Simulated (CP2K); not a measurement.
**Energy of SnSb along an even scaling of the cell**

System: SnSb (2 atoms in the cell).
Method: Kohn-Sham DFT of a periodic cell, PBE, GTH-PBE with UZH-TZVP basis, no spin polarisation (CP2K 2026.2).

The 6 runs differ only in the geometry, by an even scaling of the cell at fixed fractional positions. The structure derives from an entry of the Crystallography Open Database.

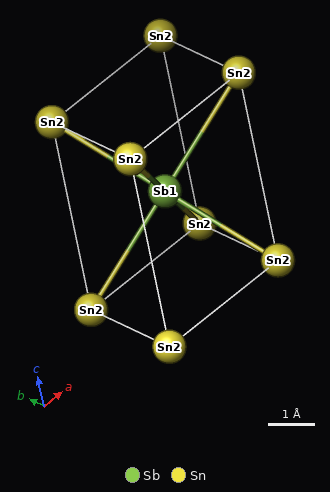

Figure 1. The structure of run 4 (ball-and-stick view of the reduced cell, seen slightly off an axis; atoms are numbered from 1 in the order of the input).

## Input of run 4
```
&GLOBAL
  PROJECT snsb_eos
  RUN_TYPE ENERGY_FORCE
  PRINT_LEVEL LOW
&END GLOBAL
&FORCE_EVAL
  METHOD QS
  STRESS_TENSOR ANALYTICAL
  &DFT
    BASIS_SET_FILE_NAME BASIS_MOLOPT_UZH
    POTENTIAL_FILE_NAME POTENTIAL_UZH
    WFN_RESTART_FILE_NAME previous-RESTART.kp
    &MGRID
      CUTOFF 450
      REL_CUTOFF 60
      NGRIDS 5
    &END MGRID
    &QS
      METHOD GPW
      EPS_DEFAULT 1.0E-10
    &END QS
    &KPOINTS
      SCHEME MONKHORST-PACK 8 8 8
      GAMMA_CENTERED T
      SYMMETRY T
      SYMMETRY_BACKEND SPGLIB
    &END KPOINTS
    &SCF
      SCF_GUESS RESTART
      EPS_SCF 1.0E-6
      MAX_SCF 100
      ADDED_MOS 10
      CHOLESKY OFF
      EPS_EIGVAL 1.0E-7
      &DIAGONALIZATION ON
        ALGORITHM STANDARD
      &END DIAGONALIZATION
      &MIXING ON
        METHOD BROYDEN_MIXING
        ALPHA 0.4
        BETA 1.5
        NBUFFER 8
      &END MIXING
      &SMEAR ON
        METHOD FERMI_DIRAC
        ELECTRONIC_TEMPERATURE [K] 580.226
      &END SMEAR
    &END SCF
    &XC
      &XC_FUNCTIONAL
        &GGA_X_PBE
        &END GGA_X_PBE
        &GGA_C_PBE
        &END GGA_C_PBE
      &END XC_FUNCTIONAL
    &END XC
    &PRINT
      &KPOINTS ON
      &END KPOINTS
      &MULLIKEN ON
      &END MULLIKEN
      &MO ON
        ENERGIES T
        OCCUPATION_NUMBERS T
        &EACH
          QS_SCF 0
        &END EACH
        ADD_LAST NUMERIC
      &END MO
    &END PRINT
  &END DFT
  &SUBSYS
    &CELL
      A 4.3825209371 0.0000000000 0.0000000000
      B 2.2381753257 3.7678987481 0.0000000000
      C 2.2381753257 1.2737660320 3.5460655763
      PERIODIC XYZ
    &END CELL
    &COORD
      SCALED
      Sb  0.5000000000 0.5000000000 0.5000000000
      Sn  0.0000000000 0.0000000000 0.0000000000
    &END COORD
    &KIND Sb
      BASIS_SET TZVP-MOLOPT-PBE-GTH-q5
      POTENTIAL GTH-PBE-q5
    &END KIND
    &KIND Sn
      BASIS_SET TZVP-MOLOPT-PBE-GTH-q4
      POTENTIAL GTH-PBE-q4
    &END KIND
    &PRINT
      &ATOMIC_COORDINATES ON
      &END ATOMIC_COORDINATES
      &CELL ON
      &END CELL
      &SYMMETRY ON
      &END SYMMETRY
    &END PRINT
  &END SUBSYS
  &PRINT
    &FORCES ON
    &END FORCES
    &STRESS_TENSOR ON
    &END STRESS_TENSOR
  &END PRINT
&END FORCE_EVAL
```

Command:
```bash
OMP_NUM_THREADS=1 cp2k.psmp -i snsb_eos.inp -o snsb_eos.out
```

Lattice vectors (Å) and fractional positions of run 4:
```
   4.382521    0.000000    0.000000
   2.238175    3.767899    0.000000
   2.238175    1.273766    3.546066
Sb  0.500000  0.500000  0.500000
Sn  0.000000  0.000000  0.000000
```

Run 3 differs from it as follows:
```diff
-      A 4.3825209371 0.0000000000 0.0000000000
-      B 2.2381753257 3.7678987481 0.0000000000
-      C 2.2381753257 1.2737660320 3.5460655763
+      A 4.3244674667 0.0000000000 0.0000000000
+      B 2.2085271284 3.7179869275 0.0000000000
+      C 2.2085271284 1.2568929720 3.4990922894
```

## Results, with one run withheld

```csv
run,volume per atom (Å³),"free energy per atom, from the lowest run given (meV)",pressure (GPa)
1,26.982,63.93,7.18
2,27.556,41.21,5.53
3,28.130,?,?
4,29.278,4.12,1.60
5,29.852,0.30,0.56
6,30.426,0.00,−0.37
```

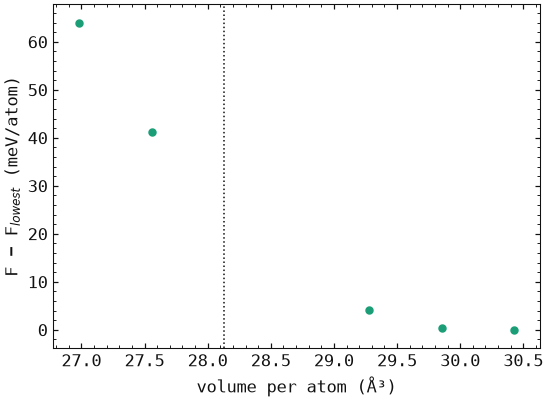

Figure 2. Free energy per atom of the runs given; the dotted line marks run 3.

What should run 3 give?

A cubic polynomial in V^(−2/3) (the Birch–Murnaghan form), fitted to the 5 runs given, misses them by under 0.01 meV per atom. With x = V^(−2/3) − 0.10651 Å⁻², it reads F = 10.8 + 6631.8 x + 1.0086e+06 x² + 4.7367e+06 x³ (meV per atom). At run 3 it gives 24.06 meV per atom, and the run itself gives 24.06. The slope of the fit gives a pressure −dF/dV of 4.07 GPa there, and the run prints 4.06 GPa. The fit has its minimum at 30.189 Å³ per atom, where V d²F/dV² gives 48.2 GPa. Cell shape and fractional positions are held, so this is the stiffness under even scaling; the relaxed bulk modulus wasn't computed.

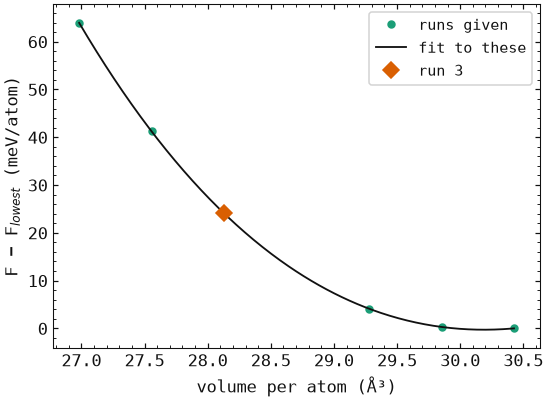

Figure 3. The fit and the withheld run.

## Some lines of the output (run 3)
```
[...]
 CELL| Volume [angstrom^3]:                                            56.259503
 CELL_REF| Volume [angstrom^3]:                                        56.259503
                        Smear method:                                FERMI_DIRAC
  Step     Update method      Time    Convergence         Total energy    Change
  Fermi energy:                                                 0.18908462419654
  Total energy:                                                -9.02059451314974
  Total energy (extrapolated to T->0):                         -9.02049501548285
 MO| E(Fermi):            0.189085 a.u.          5.145254 eV
 MO| Band gap:            0.227629 a.u.          6.194095 eV
 MO| Band gap:            0.219923 a.u.          5.984414 eV
 MO| Band gap:            0.225678 a.u.          6.141013 eV
```

Cost: 6 timed runs behind this (PBE single point; inputs of 2 atoms) took 17 to 28 s of wall time each (median 25 s), on one thread of Arm Neoverse V1. The hosts were shared with other jobs.
